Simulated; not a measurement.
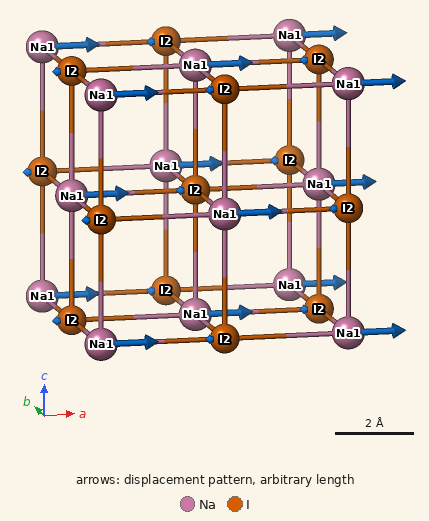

One vibrational mode of a crystal of NaI at the zone centre. The blue arrows give the relative displacements of the atoms. The picture is a ball-and-stick view of the conventional cell (4 times the calculation's cell), seen slightly off an axis. Lengths and directions refer to the drawn axes.

These are results of an electronic-structure code, DFT PBE, scalar-relativistic, plane waves, PAW, not measurements. Set-up: plane-wave cutoff 420 eV; k-point mesh 6 × 6 × 6; occupations fixed; no spin polarisation.

Frequencies are those without the non-analytic (LO–TO) term.

Give the symmetry, activity and frequency of this mode.

Answer. This is the T₁u mode (triply degenerate; one member of the set is drawn) at 103 cm⁻¹, the only optical level, infrared-active by symmetry. The Na sublattice moves against the I sublattice, along a; it stretches short I–Na bonds (3.26 Å); the kinetic energy is shared as Na 85 %, I 15 %. Its infrared intensity is 5.2 (D/Å)²/amu for the set. The value is the transverse one; the longitudinal partner lies at 163 cm⁻¹.

Run time: the PBE phonon run behind this took 49 s on one thread of Intel Xeon Platinum 8259CL (Skylake/Cascade Lake), with a peak memory of 0.54 GiB. The host was shared, so the time is rough. The program was a development build.
